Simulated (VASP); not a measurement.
**Energy of CeGa$_{2}$ along an even scaling of the cell**

System: CeGa$_{2}$ (P6/mmm, 3 atoms in the cell).
Method: Kohn-Sham DFT of a periodic cell, PBE, VASP PAW PBE potentials, recommended, spin-polarised (VASP 6.6.1).

The 7 runs differ only in the geometry, by an even scaling of the cell at fixed fractional positions. The structure derives from a Materials Project entry.

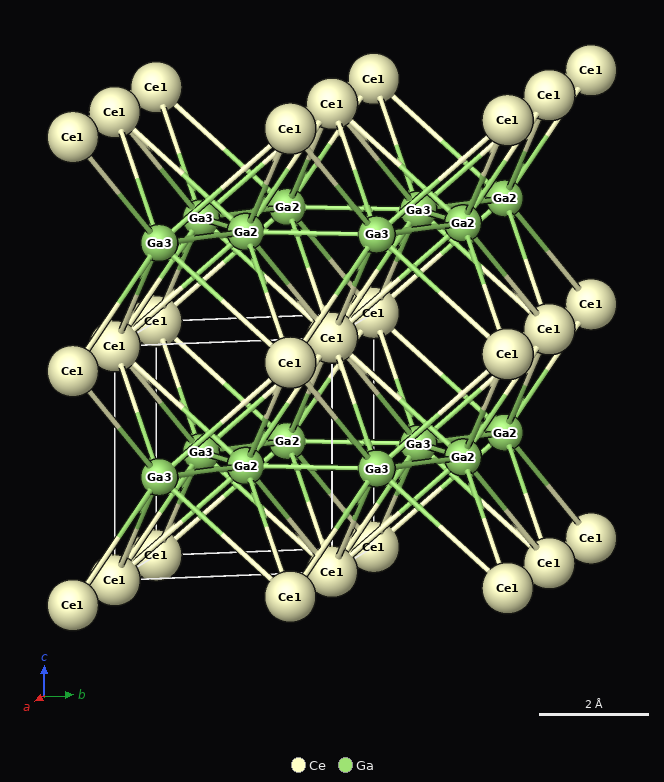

Figure 1. The structure of run 4 (ball-and-stick view of the cell of the calculation, repeated 2 × 2 × 2, seen slightly off an axis; atoms are numbered from 1 in the order of the input).

## INCAR of run 4
```
SYSTEM = CeGa2
PREC = Accurate
ENCUT = 520
EDIFF = 1E-7
ISMEAR = -1
SIGMA = 0.05
LREAL = .FALSE.
LASPH = .TRUE.
NELM = 120
ALGO = Normal
ISIF = 2
LWAVE = .FALSE.
LCHARG = .FALSE.
ISPIN = 2
MAGMOM = 1 0 0
LORBIT = 11
LMAXMIX = 6
GGA = PE
NBANDS = 30
```

## KPOINTS of run 4
```
regular mesh
0
G
  7 7 6
  0 0 0
```

## POSCAR of run 4
```
CeGa2
1.0
    4.2506845549      0.0000000000      0.0000000000
   -2.1253422774      3.6812008080      0.0000000000
    0.0000000000      0.0000000000      4.3387628700
Ce Ga
1 2
Direct
    0.0000000000      0.0000000000      0.0000000000
    0.3333333333      0.6666666667      0.5000000000
    0.6666666667      0.3333333333      0.5000000000
```

Command:
```bash
cat potpaw_PBE.64/Ce/POTCAR potpaw_PBE.64/Ga_d/POTCAR > POTCAR
mpirun -np 1 vasp_std > vasp.out
```

Lattice vectors (Å) and fractional positions of run 4:
```
   4.250685    0.000000    0.000000
  -2.125342    3.681201    0.000000
   0.000000    0.000000    4.338763
Ce  0.000000  0.000000  0.000000
Ga  0.333333  0.666667  0.500000
Ga  0.666667  0.333333  0.500000
```

Run 2 has the same physical settings and fractional positions; its lattice vectors (Å) are:
```
   4.193236    0.000000    0.000000
  -2.096618    3.631449    0.000000
   0.000000    0.000000    4.280124
```

## Results, with one run withheld

```tsv
run	volume per atom (Å³)	free energy per atom, from the lowest run given (meV)	pressure (GPa)
1	21.273	20.02	4.81
2	21.725	?	?
3	22.178	2.28	1.45
4	22.630	0.00	0.03
5	23.083	1.52	−1.23
6	23.536	6.42	−2.37
7	23.988	14.33	−3.36
```

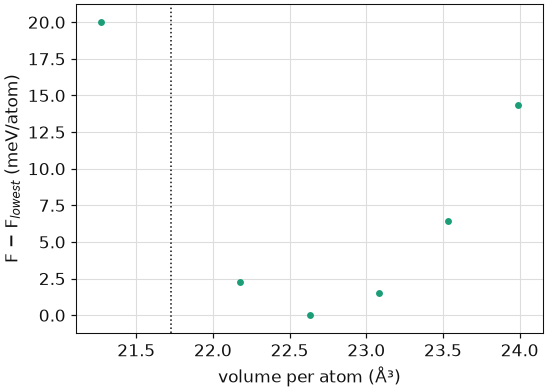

Figure 2. Free energy per atom of the runs given; the dotted line marks run 2.

What should run 2 give?

A cubic polynomial in V^(−2/3) (the Birch–Murnaghan form), fitted to the 6 runs given, misses them by at most 0.01 meV per atom. With x = V^(−2/3) − 0.12454 Å⁻², it reads F = 0.058835 − 422.67 x + 6.7657e+05 x² + 1.6601e+06 x³ (meV per atom). At run 2 it gives 8.79 meV per atom, and the run itself gives 8.77. The slope of the fit gives a pressure −dF/dV of 3.11 GPa there, and the run prints 3.02 GPa. The two needn't agree exactly: the fit is approximate, and the printed stress carries an error of its own. The fit has its minimum at 22.668 Å³ per atom, where V d²F/dV² gives 66.4 GPa. Cell shape and fractional positions are held, so this is the stiffness under even scaling; the relaxed bulk modulus wasn't computed.

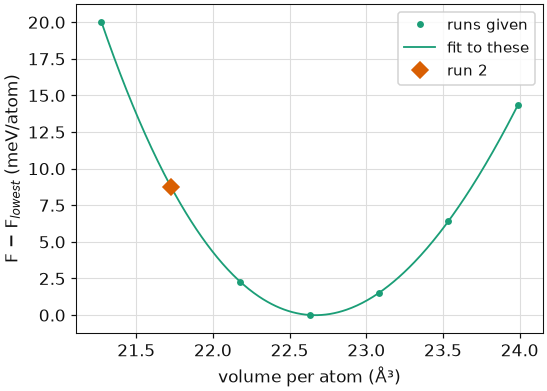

Figure 3. The fit and the withheld run.

## OSZICAR and lines of OUTCAR (run 2)
```
N       E                     dE             d eps       ncg     rms          rms(c)
DAV:   1     0.293702295934E+03    0.29370E+03   -0.16859E+04  3942   0.207E+03
DAV:   2     0.371299016916E+02   -0.25657E+03   -0.23147E+03  4220   0.380E+02
DAV:   3    -0.115749092527E+02   -0.48705E+02   -0.46810E+02  4196   0.146E+02
DAV:   4    -0.138893696622E+02   -0.23145E+01   -0.22793E+01  5000   0.329E+01
DAV:   5    -0.140733097758E+02   -0.18394E+00   -0.18372E+00  6908   0.625E+00    0.780E+00
DAV:   6    -0.176599700735E+02   -0.35867E+01   -0.47377E+01  5320   0.153E+01    0.281E+01
DAV:   7    -0.138829530276E+02    0.37770E+01   -0.24553E+01  5472   0.187E+01    0.564E+00
DAV:   8    -0.136413327482E+02    0.24162E+00   -0.36334E-01  5010   0.344E+00    0.350E+00
DAV:   9    -0.135318763373E+02    0.10946E+00   -0.82789E-02  5998   0.169E+00    0.204E+00
DAV:  10    -0.134956504580E+02    0.36226E-01   -0.30716E-02  5970   0.942E-01    0.110E+00
DAV:  11    -0.134885744490E+02    0.70760E-02   -0.85250E-03  6188   0.436E-01    0.673E-01
DAV:  12    -0.134908215612E+02   -0.22471E-02   -0.29558E-03  5918   0.238E-01    0.481E-01
DAV:  13    -0.134979541368E+02   -0.71326E-02   -0.29475E-02  5410   0.694E-01    0.621E-01
DAV:  14    -0.134968134021E+02    0.11407E-02   -0.36114E-03  4916   0.339E-01    0.316E-01
DAV:  15    -0.134962598072E+02    0.55359E-03   -0.62181E-03  5376   0.332E-01    0.219E-01
DAV:  16    -0.134966692227E+02   -0.40942E-03   -0.14929E-03  4820   0.201E-01    0.104E-01
DAV:  17    -0.134967262777E+02   -0.57055E-04   -0.89902E-04  5956   0.131E-01    0.130E-01
DAV:  18    -0.134966717422E+02    0.54536E-04   -0.38085E-04  4828   0.871E-02    0.403E-02
DAV:  19    -0.134966648166E+02    0.69255E-05   -0.50331E-05  5602   0.332E-02    0.131E-02
DAV:  20    -0.134966668893E+02   -0.20727E-05   -0.66373E-06  5716   0.128E-02    0.176E-02
DAV:  21    -0.134966655911E+02    0.12982E-05   -0.94761E-06  4866   0.157E-02    0.781E-03
DAV:  22    -0.134966655252E+02    0.65897E-07   -0.14247E-06  4734   0.677E-03    0.209E-03
DAV:  23    -0.134966654823E+02    0.42951E-07   -0.17798E-07  3370   0.194E-03
   1 F= -.13496665E+02 E0= -.13471810E+02  d E =-.497110E-01  mag=     0.6813
[... from OUTCAR:]
  free energy    TOTEN  =       -13.49666548 eV
  energy without entropy =      -13.44695449  energy(sigma->0) =      -13.47180998
 E-fermi :   6.6024     XC(G=0): -10.9866     alpha+bet :-14.4576
  free  energy   TOTEN  =       -13.4966654823 eV
  energy  without entropy=      -13.4469544854  energy(sigma->0) =      -13.47180998
```

Wall times with 3 atoms in the input: PBE equation of state (6 runs), 81 s to 1.8 min each; PBE single point, 94 s. They ran on one MPI rank of Intel Xeon 6975P-C (Granite Rapids). The times give a sense of scale, and aren't a controlled comparison. The hosts were shared, so the times are rough.
